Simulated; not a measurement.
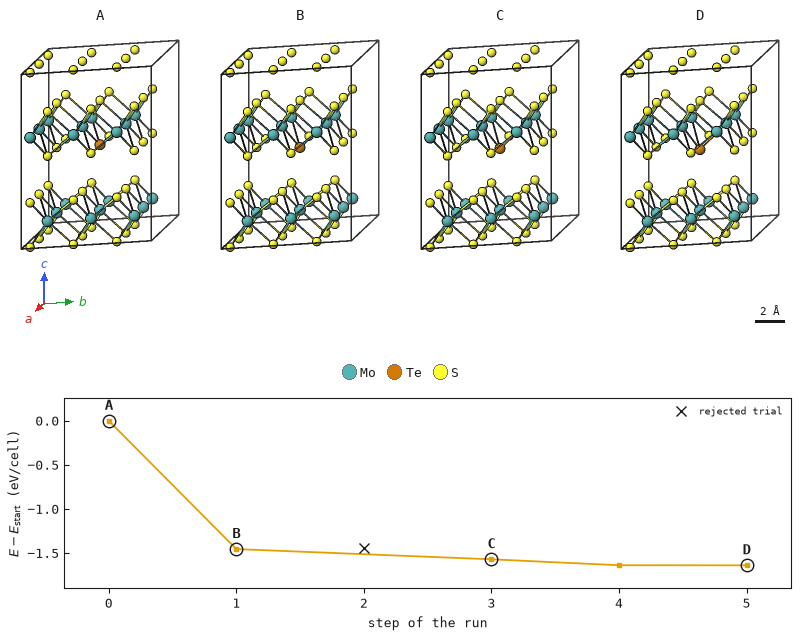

Frames of a relaxation of a defect cell of composition TeMo18S35, marked on the history of the run. The picture is a ball-and-stick view of the cell of the calculation (origin shifted), seen slightly off an axis.

Theory: DFT, PBE, plane-wave PAW, default files, scalar-relativistic. Settings: plane-wave cutoff 420 eV; k-point mesh 3 × 3 × 2; occupations fermi dirac; smearing width 0.01 eV; no spin polarisation; atoms relaxed in a fixed cell; force threshold 0.03 eV/Å; at most 40 steps.

Question: Describe the path.

Answer: The largest move is that of the Te atom, 0.34 Å along −c. By element the largest moves are Te 0.34 Å, S 0.05 Å, Mo 0.05 Å. The cell doesn't change. Near-neighbour distances that change, for instance: S–Te 3.130 → 3.446 Å, Mo–Te 2.408 → 2.695 Å, Mo–S 2.408 → 2.403 Å. Bond angles that change, for instance: Mo–Te–Mo 82.3° → 73.8°, Te–Mo–S 82.3° → 78.0°, Te–Mo–S 81.1° → 84.9°. The energy falls by 1.638 eV per cell of the calculation in 4 accepted moves (5 points after the start). The largest force component goes from 8.9 to 0.025 eV/Å. The line search rejected the trial step at point 2 of the run, counted from 0. From step 0 to 1: the Te atom moves most (0.19 Å), energy −1.454 eV per cell of the calculation. From step 1 to 3: the Te atom moves most (0.07 Å), energy −0.116 eV per cell of the calculation. From step 3 to 5: the Te atom moves most (0.08 Å), energy −68.4 meV per cell of the calculation.

```csv
step,"E − E(0), meV/atom","largest force component, eV/Å",note
0,0.00,8.9422,
1,-26.92,1.8958,
2,-26.71,0.3291,rejected
3,-29.07,0.7326,
4,-30.31,0.0892,
5,-30.33,0.0247,
```

Time and hardware: a run of the calculation behind this (54 atoms in its input) took 6.1 min (wall time) on 4 threads of Arm Neoverse V2, with a peak memory of 6.2 GiB. Command: `dft run input.yaml --threads 4 --pin off --max-ram 8192MiB --backend cpu --events-out ev --progress --plain --runs-dir out`. The host was shared, and the program was a development build.
